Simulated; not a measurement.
## Electronic structure of LaHf₇O₁₆ (cell with a defect) in real space

```xyz
24
Lattice="-4.2173 0.0000 -5.1950 5.0957 5.1771 -0.0019 5.0957 -5.1771 -0.0019" Properties=species:S:1:pos:R:3 pbc="T T T"
La    1.5797   -2.6803   -1.4920
Hf    1.6931    2.3856   -1.5042
Hf    3.9018   -0.2008   -1.0619
Hf    8.9023   -0.1368   -1.0792
Hf    4.3489   -2.3661   -3.6988
Hf    4.2242    2.8104   -3.6973
Hf   -2.9677    0.2611   -4.1361
Hf    2.1303    0.1951   -4.0867
O    -1.8073   -1.1978   -5.1562
O     7.4002   -1.3434   -0.0750
O     3.3201   -3.9684   -2.6019
O     3.2410    1.2616   -2.4840
O    -1.3869    1.3775   -5.1275
O     3.7246    1.2957   -5.0349
O     2.9044   -1.1566   -2.7297
O     2.5788    3.9571   -2.6919
O     0.8866   -3.3962   -3.6359
O     1.0362    1.8360   -3.5186
O     5.5039   -0.8199   -4.3776
O     0.4003   -0.8323   -4.1878
O     4.9818   -1.8776   -1.6846
O     4.6188    3.3137   -1.7173
O     5.6679    0.5852   -0.8364
O     0.5884    0.6971   -0.9653
```

Spin-polarised.

Computed with DFT PBEsol, scalar-relativistic, plane waves, PAW.

In a PAW calculation such maps are meaningful between the atoms, not at the nuclei.

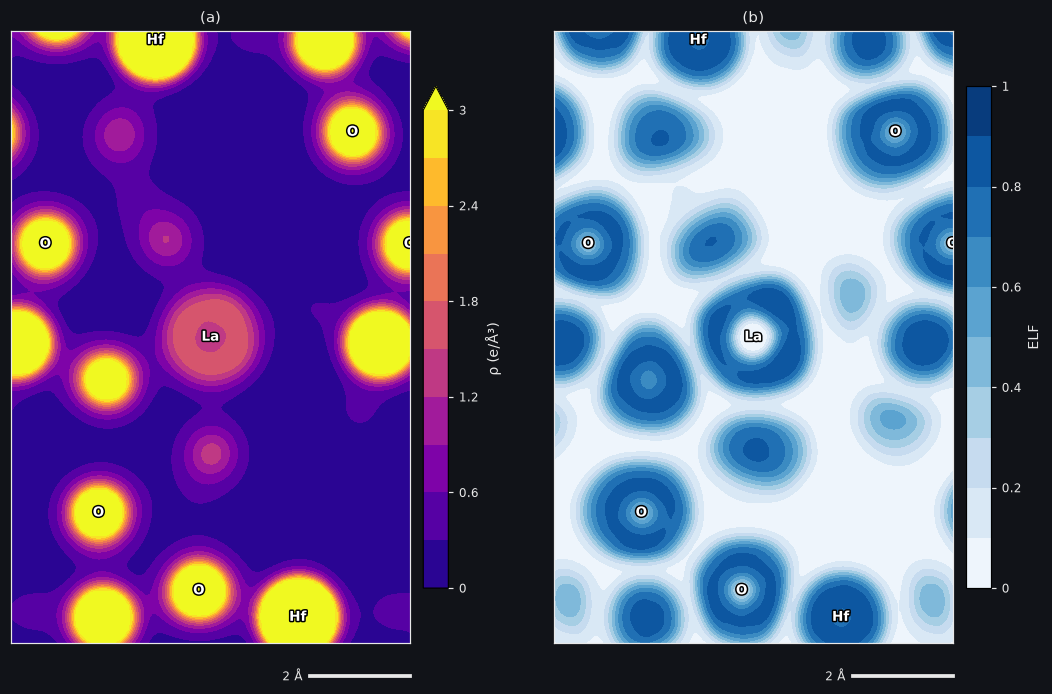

Figure 1. (a) valence electron density; (b) electron localisation function on the (101) plane of the calculation cell.

What do the fields say about this system?

Atoms in the plane: La, Hf and O.
Atoms just off the plane (Hf, 0.4 Å away and O, 0.3 Å away) can leave unmarked features too.
Hf–O (2.05 Å): ρ is about 0.86 e/Å³ halfway; the ELF peaks at about 0.85 in the valence shell of O, 0.6 Å from its nucleus, and drops to about 0.20 between the two atoms (no shared electron pair shows on this line).
Between the atoms the lowest density in this plane is 0.03 e/Å³.
The features right at La and Hf lie inside the PAW spheres, where the map follows smoothed inner orbitals and isn't to be read closely.

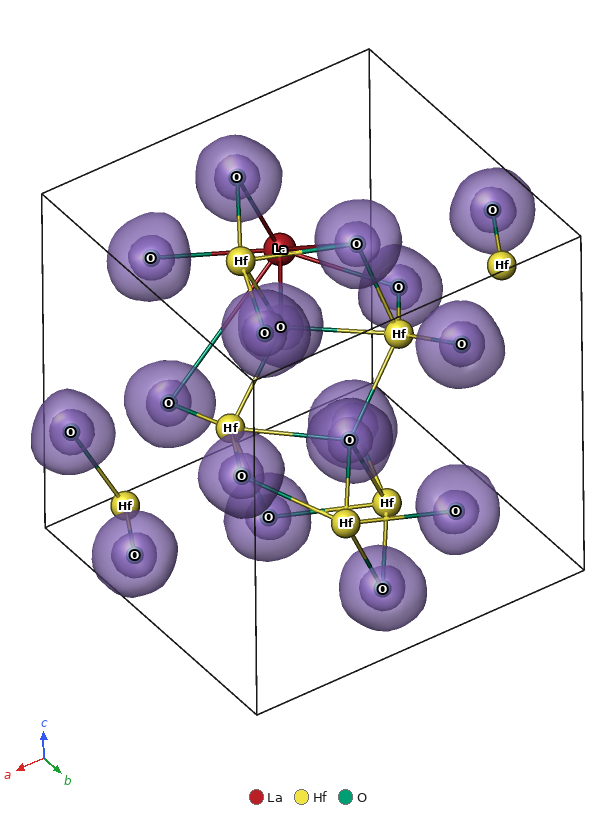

Figure 2. Isosurface of the electron localisation function at 0.75 (purple), seen at an oblique angle. Core shells and regions of very low density are left out. Sticks mark near contacts.

What do the ELF domains correspond to?

The surface consists of 16 regions wrapped around O (the valence shell of each), counted in one cell of 24 atoms. Regions shared between cells count once. Profiles from the grid: Hf–O (1.95 Å): the ELF peaks at about 0.80 in the valence shell of O, 0.6 Å from its nucleus, and drops to about 0.25 between the two atoms: no shared electron pair shows on this line. La–O (2.22 Å): the ELF is about 0.35 at the midpoint: an ionic contact with no shared pair.

The PBEsol relaxation behind this (24 atoms in its input) took 56 s (wall time) on 8 threads of AMD EPYC 9B14 (Zen 4), with a peak memory of 2.1 GiB. Launch command: `dft run input.yaml --threads 8 --pin off --max-ram 16384MiB --backend cpu --events-out ev --progress --plain --runs-dir out`. The host was shared, and the program was a development build.
